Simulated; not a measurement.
Band-structure calculation of Bi2Te3

Bi2Te3 (slab, 5 atoms in the cell), computed with DFT PBE+D3(BJ), scalar-relativistic, plane waves, PAW, no spin polarisation.

The structure derives from an entry of the Crystallography Open Database. It belongs to a series of runs on one base structure; here: field of -0.20 V/A along the normal, atoms held.

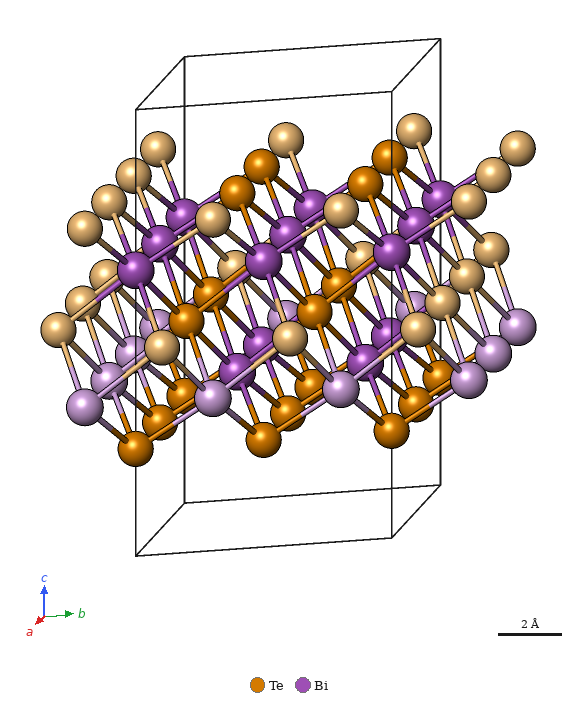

Fig. 1: The structure as given in the input (ball-and-stick view of the 2 × 2 repeat of the cell, with the vacuum cut short, seen slightly off an axis; neighbours outside the cell are drawn fainter). An atom can appear more than once, as a periodic image.

Summary

```tsv
quantity	value
outcome	converged
electrons treated	78
free energy	−45735.9022 eV
Fermi energy	−4.858 eV
gap on the k-point mesh	1.11 eV
gap on the band path	1.09 eV
largest force (length of the vector)	0.047 eV/Å
hardware	4 threads of Arm Neoverse V1, 24 GiB of memory available, shared host
wall time	31 s (CPU time 1.8 min)
peak memory	1.4 GiB
```

Remarks

Spin–orbit coupling is left out, which matters for Bi.

The input
```yaml
crystal:
  lattice:
    - [4.3497384303, 0.0, 0.0]
    - [-2.1748692152, 3.7669839805, 0.0]
    - [0.0, 0.0, 41.0301607706]
  atoms:
    - { symbol: Te, position: [0.0, 0.0, 0.4076965189] }
    - { symbol: Bi, position: [0.3333333333, 0.6666666667, 0.4501853757] }
    - { symbol: Te, position: [0.6666666667, 0.3333333333, 0.5] }
    - { symbol: Bi, position: [0.0, 0.0, 0.5498146243] }
    - { symbol: Te, position: [0.3333333333, 0.6666666667, 0.5923034811] }
  periodic: [true, true, false]
basis:
  ecutwfc: 420
kpoints:
  mp_grid: { grid: [6, 6, 1] }
  band_path:
    path:
      - [0, 0, 0]
      - [0.5, 0, 0]
      - [0.3333333333333, 0.3333333333333, 0]
      - [0, 0, 0]
    npoints: 8
hamiltonian:
  xc: pbe
  dispersion: d3bj
scf:
  occupations: { method: gaussian, width: 0.02 }
output:
  forces: true
  stress: true
  eigenvalues: true
  write_density: true
  write_potential: true
  elf: true
  volumetric_format: npy
efield:
  axis: 3
  amplitude: -0.2
```

Command:
```bash
dft run input.yaml --threads 4 --pin off --max-ram 10240MiB --backend cpu --events-out ev --progress --plain --runs-dir out
```

Output
```
Engine: dft, aarch64-unknown-linux-gnu
Pseudopotentials: kind: paw
Pseudopotential: Te, paw, valence charge 16, recommended cutoff 420 eV (normal), Te.paw
Pseudopotential: Bi, paw, valence charge 15, recommended cutoff 420 eV (normal), Bi.paw
Functional definition: PBE
  parameter kappa = 0.804
  parameter beta = 0.06672455060314922
  exchange = pbe_x(kappa = kappa, mu = beta*pi^2/3)
  correlation = pbe_c(beta = beta)
Crystal: 5 atoms, lattice volume = 672.295 Å³
Basis set: ecut = 420 eV, 13235 PW (Γ), exchange–correlation on 60×60×576 points (8 copies of the dense FFT grid, shifted against one another)
Bands: 47, of which v1, the nominal top of the filled ones, is band 39 counted from 1 (38 counted from 0)
Symmetry: 6 space group operations
k-points: 7 of 36 (time reversal used)
Non-local potential: Te, projectors of the file, l = 0: 2, l = 1: 2, l = 2: 2, l = 3: 2
Non-local potential: Bi, projectors of the file, l = 0: 2, l = 1: 2, l = 2: 2, l = 3: 2
PAW form: soft (Blöchl's): semilocal exchange-correlation on the pseudo side does not see the compensation charge
PAW one-centre angular grid: Te, 590 points (default); XC on 64 Gauss nodes
PAW one-centre angular grid: Bi, 590 points (default); XC on 64 Gauss nodes
Initial density: superposition of atomic densities (neutral atoms: chi_scale 0, normalization atom, screened)
Initial wavefunctions: pseudopotential atomic-orbital guess
Functional: x = pbe(κ = 0.804, μ = 0.2195149727645171), c = pbe(β = 0.06672455060314922)
iter 1 solved again at ethr=2.09e-3 eV; its pass at ethr=3.10e-3 eV (dr2=1.63e0 eV) is discarded
SCF iter   1: F=—  HF=-45736.230110 eV  |F-HF|=—  |Δ(HF+E_count)|=         —  Δρ=9.71e-3  dr2=1.58e0  ethr=2.09e-3  p=-0.179 e·Å  V_vac-E_F(+/−)=3.77/6.19 eV  ⟨swp⟩=1.4  Hψ=2432  notcnv=0
efield: sawtooth ramp at fractional position 0.7744 (placed from the atoms, in the widest stretch of the axis that holds none; the zero of the levels goes with the place), width 0.4513; the density the first Hamiltonian is built on has a dipole p = -0.179 e·Å; `efield.dipole_correction` is off, so that where the cell repeats along the axis the dipole's images put a field D = -4.83e-2 V/Å through it; the planar-averaged density in the ramp window peaks in size at 3.2e-6 e/Å³
preconditioner: auto → Resta (q_TF=auto, 1.905 Å⁻¹)  ε∞=1.8  [insulator: Δε(μ)=1.344 eV  Ē_g=8.398 eV  σ=0.020 eV  W_gap=1.00  n_scr=102 (ndim 8)  ℏωp=7.6 eV  f_vac=0.719  D(μ)=0.00/eV (n_scr^D=0)  ε∞_Penn≈1.8  vacuum switching on, ρ_ref=5.1e-3 e/Å³]
SCF iter   2: F=—  HF=-45736.051639 eV  |F-HF|=—  |Δ(HF+E_count)|=   1.78e-1  Δρ=5.25e-3  dr2=1.60e0  ethr=2.02e-3  p=-0.176 e·Å  V_vac-E_F(+/−)=4.23/6.69 eV  ⟨swp⟩=4.4  Hψ=835  notcnv=0  defer=7
SCF iter   3: F=—  HF=-45735.971174 eV  |F-HF|=—  |Δ(HF+E_count)|=   8.05e-2  Δρ=4.08e-3  dr2=7.44e-1  ethr=2.02e-3  p=-0.193 e·Å  V_vac-E_F(+/−)=3.56/5.82 eV  ⟨swp⟩=4.0  Hψ=536  notcnv=0  defer=11
SCF iter   4: F=—  HF=-45735.921621 eV  |F-HF|=—  |Δ(HF+E_count)|=   4.96e-2  Δρ=2.41e-3  dr2=3.70e-1  ethr=9.54e-4  p=-0.154 e·Å  V_vac-E_F(+/−)=3.43/6.14 eV  ⟨swp⟩=3.0  Hψ=506  notcnv=0  defer=11
SCF iter   5: F=—  HF=-45735.907124 eV  |F-HF|=—  |Δ(HF+E_count)|=   1.45e-2  Δρ=1.61e-3  dr2=1.78e-1  ethr=4.75e-4  p=-0.202 e·Å  V_vac-E_F(+/−)=3.78/5.95 eV  ⟨swp⟩=3.7  Hψ=430  notcnv=0  defer=11
SCF iter   6: F=—  HF=-45735.903302 eV  |F-HF|=—  |Δ(HF+E_count)|=   3.82e-3  Δρ=9.02e-4  dr2=5.00e-2  ethr=2.28e-4  p=-0.192 e·Å  V_vac-E_F(+/−)=3.70/5.99 eV  ⟨swp⟩=2.1  Hψ=369  notcnv=0  defer=11
SCF iter   7: F=—  HF=-45735.901964 eV  |F-HF|=—  |Δ(HF+E_count)|=   1.34e-3  Δρ=2.67e-4  dr2=3.04e-3  ethr=6.41e-5  p=-0.183 e·Å  V_vac-E_F(+/−)=3.63/6.01 eV  ⟨swp⟩=3.0  Hψ=445  notcnv=0  defer=11
SCF iter   8: F=—  HF=-45735.901939 eV  |F-HF|=—  |Δ(HF+E_count)|=   2.46e-5  Δρ=5.59e-5  dr2=7.03e-5  ethr=3.90e-6  p=-0.181 e·Å  V_vac-E_F(+/−)=3.61/6.01 eV  ⟨swp⟩=1.9  Hψ=409  notcnv=0  defer=11
SCF iter   9: F=—  HF=-45735.902180 eV  |F-HF|=—  |Δ(HF+E_count)|=   2.41e-4  Δρ=1.63e-5  dr2=3.76e-6  ethr=9.02e-8  p=-0.181 e·Å  V_vac-E_F(+/−)=3.61/6.01 eV  ⟨swp⟩=2.7  Hψ=498  notcnv=0  defer=11
SCF iter  10: F=—  HF=-45735.902182 eV  |F-HF|=—  |Δ(HF+E_count)|=   1.41e-6  Δρ=6.12e-6  dr2=2.63e-7  ethr=4.82e-9  p=-0.181 e·Å  V_vac-E_F(+/−)=3.60/6.01 eV  ⟨swp⟩=3.1  Hψ=655  notcnv=0  defer=11
SCF iter  11: F=-45735.902182 eV  HF=-45735.902182 eV  |F-HF|=4.01e-8  |Δ(HF+E_count)|=   1.48e-7  Δρ=2.08e-6  dr2=6.57e-8  ethr=1.28e-10  p=-0.181 e·Å  V_vac-E_F(+/−)=3.60/6.01 eV  ⟨swp⟩=27.7  Hψ=3461  notcnv=0
SCF 1 converged in 11 iterations: F = -45735.902182 eV  dr2 = 6.57e-8
  greatest PAW one-centre occupation: 0.998 electrons in one spin orbital (limit 2), on the Te atom at site 2 (counted from 0), in its partial waves of l = 2
```

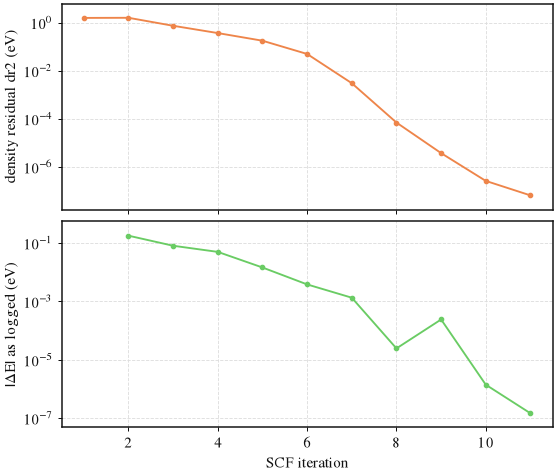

Fig. 2: Convergence of the self-consistent field: density residual dr2 and size of the energy change against the SCF iteration. The residual falls almost steadily, with no more than small rises.

```
NSCF: frozen V_eff on 25 k-points
efield: sawtooth ramp at fractional position 0.7744 (kept from the solve that this one continues, or follows in the run), width 0.4513; the density the first Hamiltonian is built on has a dipole p = -0.181 e·Å; `efield.dipole_correction` is off, so that where the cell repeats along the axis the dipole's images put a field D = -4.86e-2 V/Å through it; the planar-averaged density in the ramp window peaks in size at 1.1e-6 e/Å³
SCF converged after 11 iterations
Free energy (F): -45735.902182 eV
Harris-Foulkes:  -45735.902182 eV  (|F-HF|=4.01e-8)
Internal energy: -45735.902182 eV  (E = F + TS)
E sigma→0 (E₀):  -45735.902182 eV
Fermi energy:    -4.858481 eV
Dipole field:    D = -0.048598 V/Å  (p = -0.180560 e·Å, saw-weighted)
Work function:   not extracted (applied field tilts the vacuum); planar V_es + V_field profile in the machine report
Levels:          The Fermi level and band energies are counted from a zero that moves with the ramp; work functions are not
--- Per-component energies (eV) ---
  E_band       = -2086.645476
  E_kinetic    = 1143.757130
  E_local      = -243908.373997  (includes V_loc(G=0)·N_el)
  E_nonlocal   = 192.077361
  E_hartree    = 121399.487577
  E_xc         = -675.959365
  E_vxc        = -601.101484  (∫ρ·V_xc dr)
  E_paw        = -35312.783736  (= ΣΔE_a)
  E_vpaw       = -1711.986907  (= ΣTr[D̂ρ^β])
  E_aug_tail   = -0.001417  (compensation charges beyond the density's cutoff)
  E_efield     = -0.036112  (sawtooth field / dipole correction)
  E_vefield    = -0.036112  (∫n·V_field dr)
  E_ewald      = 111427.715651
  E_disp       = -1.785273  (pairwise vdW)
  E_smearing   = -0.000000  (= −TS)
  E_closure    = -0.000000  (closes the sum)
  Σ components = -45735.902182   (vs F -45735.902182, Δ=0.00e0)
--- Forces (eV/Å), atoms counted from 1 ---
  atom   1  Te     0.00000000     0.00000000     0.01116057
  atom   2  Bi     0.00000000    -0.00000000    -0.03648890
  atom   3  Te     0.00000000    -0.00000000     0.04678231
  atom   4  Bi    -0.00000000     0.00000000    -0.03883509
  atom   5  Te     0.00000000    -0.00000000     0.01738843
  max |Σ_I F_I| component: 7.33e-6 eV/Å
--- 2D stress c σ (N/m, compression-positive) ---
        0.019992       0.000000       0.000000
        0.000000       0.019992       0.000000
        0.000000       0.000000       0.000000
  P = ½ c Tr σ = 0.0200 N/m
--- Band table (eV; the first three rows and the last of 7) ---
  k-point 0: bands = ["-41.3678", "-41.3678", "-41.3572", "-41.3572", "-41.3519", "-41.3519", "-41.3519", "-41.3413", "-41.3413", "-41.3362", "-41.3019", "-41.2936", "-41.2936", "-41.2572", "-41.2572", "-28.0450", "-28.0450", "-28.0351", "-28.0311", "-28.0311", "-28.0188", "-28.0188", "-28.0091", "-28.0051", "-28.0051", "-18.0764", "-17.5520", "-15.8901", "-14.0401", "-12.8480", "-7.1474", "-6.4685", "-6.4685", "-6.2019", "-6.1803", "-6.1803", "-5.8061", "-5.6532", "-5.6532", "-4.3057", "-3.7602", "-3.7602", "-2.9250", "-2.8026", "-2.8026", "-1.0593", "-0.3253"]
  k-point 1: bands = ["-41.3678", "-41.3675", "-41.3572", "-41.3572", "-41.3518", "-41.3517", "-41.3516", "-41.3414", "-41.3414", "-41.3361", "-41.3017", "-41.2937", "-41.2936", "-41.2571", "-41.2568", "-28.0471", "-28.0419", "-28.0336", "-28.0322", "-28.0309", "-28.0210", "-28.0158", "-28.0076", "-28.0061", "-28.0048", "-17.8334", "-17.3261", "-15.7493", "-14.1179", "-13.2060", "-8.0728", "-7.3597", "-7.1943", "-7.0507", "-6.6612", "-6.5265", "-5.7430", "-5.6120", "-5.4119", "-3.8671", "-3.4131", "-3.3299", "-2.5562", "-2.3983", "-1.9448", "-0.7669", "-0.3540"]
  k-point 2: bands = ["-41.3678", "-41.3669", "-41.3574", "-41.3572", "-41.3518", "-41.3514", "-41.3509", "-41.3416", "-41.3414", "-41.3357", "-41.3014", "-41.2939", "-41.2937", "-41.2571", "-41.2562", "-28.0525", "-28.0380", "-28.0364", "-28.0282", "-28.0278", "-28.0261", "-28.0120", "-28.0102", "-28.0020", "-28.0015", "-17.1429", "-16.7169", "-15.4981", "-14.5441", "-14.0655", "-9.3575", "-8.3791", "-7.8843", "-7.7235", "-7.0771", "-6.9773", "-6.3456", "-5.8183", "-5.7917", "-3.7852", "-3.1353", "-3.0082", "-2.0966", "-1.7549", "-1.2684", "-0.9963", "0.0727"]
  k-point 6: bands = ["-41.3671", "-41.3670", "-41.3574", "-41.3573", "-41.3512", "-41.3512", "-41.3510", "-41.3416", "-41.3415", "-41.3355", "-41.3012", "-41.2939", "-41.2939", "-41.2564", "-41.2564", "-28.0483", "-28.0440", "-28.0310", "-28.0310", "-28.0265", "-28.0222", "-28.0176", "-28.0048", "-28.0047", "-28.0002", "-15.7928", "-15.7695", "-15.4740", "-15.3846", "-15.3531", "-9.4431", "-9.0023", "-9.0011", "-8.3808", "-7.6828", "-7.6670", "-6.5445", "-5.8296", "-5.8267", "-3.4686", "-2.8010", "-2.7922", "-1.5038", "-0.8869", "-0.8849", "1.0761", "1.1458"]
```

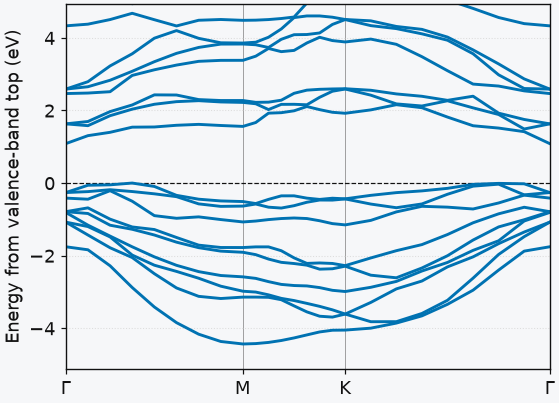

Fig. 3: Band structure along Γ–M–K–Γ, with energies from the valence-band top. There is a gap of 1.09 eV on this path, indirect, from between Γ and M to Γ.

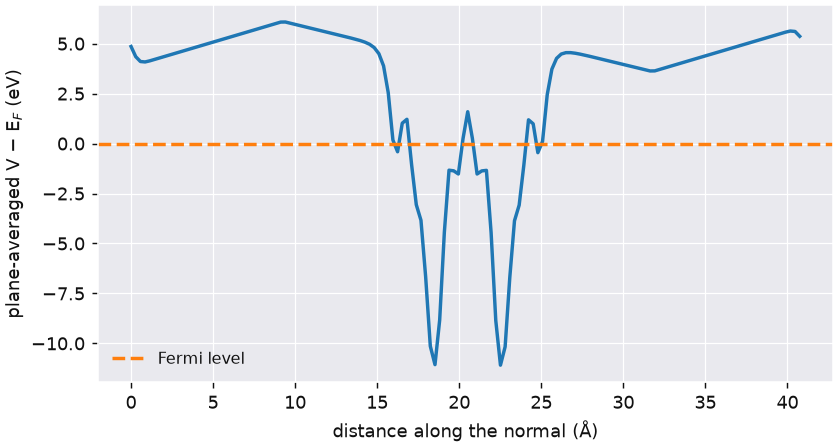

Fig. 4: Plane average of the electrostatic potential energy of an electron across the cell, from the Fermi level.

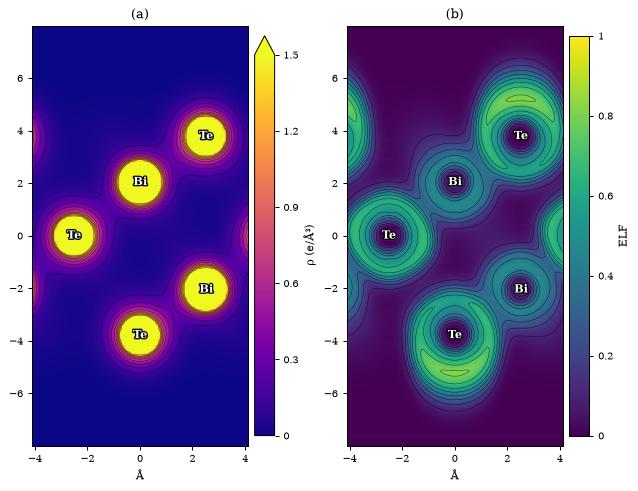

Fig. 5: (a) valence charge density (pseudo); (b) ELF on the (110) plane of the calculation cell, a cut from vacuum to vacuum. Atoms in the plane: Te and Bi. Bi–Te (3.06 Å): ρ at the midpoint is about 0.3 e/Å³; the ELF peaks at about 0.65 in the valence shell of Te, 1.3 Å from its nucleus, and drops to about 0.35 between the two atoms. Bi–Te (3.24 Å): ρ at the midpoint is about 0.21 e/Å³; the ELF peaks at about 0.65 in the valence shell of Te, 1.3 Å from its nucleus, and drops to about 0.30 between the two atoms. The density dies away to nearly zero in the vacuum. The strong features right at Bi lie inside the PAW spheres (semicore, d or f shells) and say nothing about bonding. The fields are those of the smooth PAW valence density.

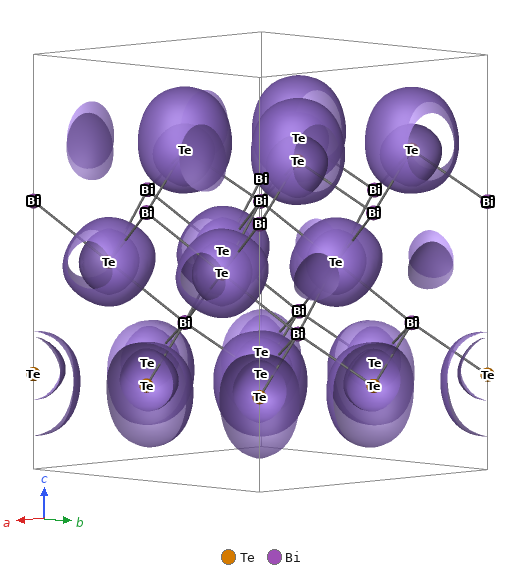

Fig. 6: Isosurface of the electron localisation function at 0.55 (purple), seen at an oblique angle. Only the valence region is drawn (cores and ρ < 0.01 e/Å³ removed). Sticks mark near contacts. Values along some short contacts: Bi–Te (3.06 Å): the ELF peaks at about 0.65 in the valence shell of Te, 1.3 Å from its nucleus, and drops to about 0.35 between the two atoms. Bi–Te (3.24 Å): the ELF peaks at about 0.65 in the valence shell of Te, 1.3 Å from its nucleus, and drops to about 0.30 between the two atoms.

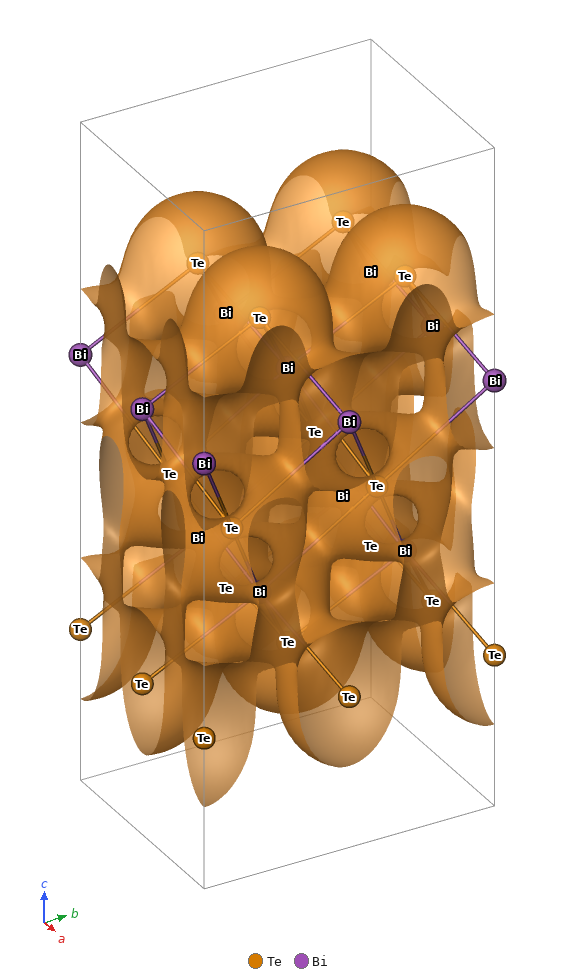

Fig. 7: Isosurface of the valence charge density (pseudo) at 0.15 e/Å³ (orange), seen slightly off an axis. Sticks mark near contacts. At this value the density is joined into sheets; it holds about 90 % of the electrons treated as valence (semicore included). On the grid the lowest density along these lines, outside the cores, is 0.29 e/Å³ (Bi–Te, 3.06 Å) and 0.21 e/Å³ (Bi–Te, 3.24 Å).
